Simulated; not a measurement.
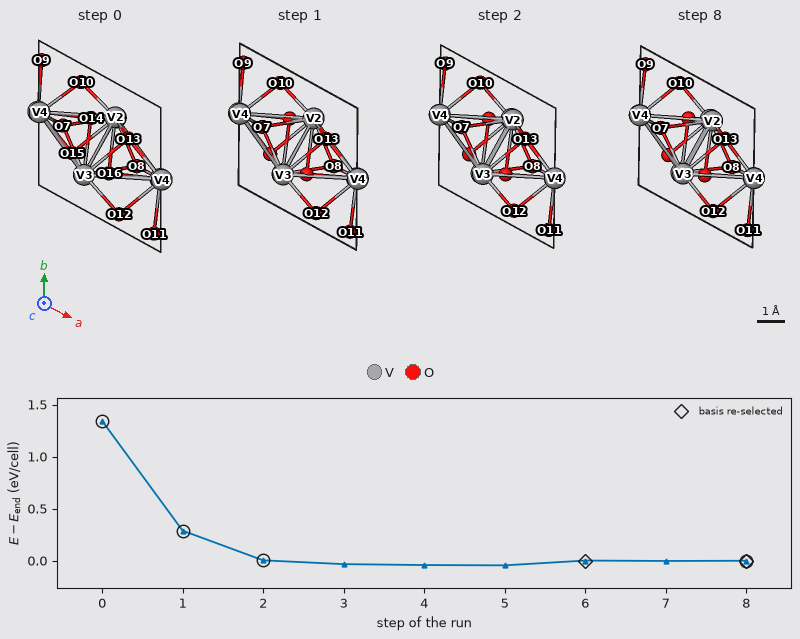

Frames of a relaxation of a crystal of V3O5 (set up in Cc) (coarse preliminary run), marked on the history of the run. The picture is a ball-and-stick view of the cell of the calculation, seen along the c axis.

Theory: DFT PBEsol, scalar-relativistic, plane waves, PAW. Set-up: plane-wave cutoff 420 eV; k-point mesh 4 × 4 × 4; occupations gaussian; smearing width 0.1 eV; collinear spin; cell and atoms relaxed; force threshold 0.05 eV/Å; at most 80 steps.

Describe the path.

Over 6 accepted moves (8 points after the start) the energy falls by 1.344 eV per cell of the calculation. The largest force component goes from 0.44 to 0.017 eV/Å. Pressure: −17.52 GPa at the start and 0.01 GPa at the end. At 2 points the geometry stayed and the basis and grid were re-selected for the new cell (energy shift of 46.0 meV per cell of the calculation at most each time). The largest moves relative to the cell, 0.10 Å, are those of O atoms. By element the largest moves are O 0.10 Å, V 0.10 Å. Cell: a 5.196 → 4.849 Å (−6.7 %), b 5.714 → 5.518 Å (−3.4 %), c 7.109 → 7.065 Å (−0.6 %), α 109.7° → 110.4°, γ 117.0° → 116.1°. Volume −10.1 %. Among the contacts that change: V–V 3.054 → 2.802 Å, V–V 3.079 → 2.845 Å, V–V 3.244 → 3.024 Å, V–V 3.079 → 2.890 Å. Among the angles between lasting bonds that change: V–O–V 102.0° → 94.4°, V–O–V 119.7° → 125.4°, V–O–V 103.0° → 97.5°. The space group, which depends on the tolerance, stays Cc (No. 9). The run may lie on a higher electronic state than the lowest, so the end point isn't shown to be the ground-state structure. The run took 4.2 min on 4 threads of Oxide Virtual Turin-like Processor (Zen 5) (shared host), peak memory 1.3 GiB. Energy changes below include the shifts from bases selected anew. From step 0 to 1: O atoms move most (0.04 Å), volume −6.2 %, energy −1.055 eV per cell of the calculation. From step 1 to 2: V atoms move most (0.06 Å), volume −3.2 %, energy −0.285 eV per cell of the calculation. From step 2 to 8: O atoms move most (0.04 Å), volume −1.0 %, energy −4.0 meV per cell of the calculation.
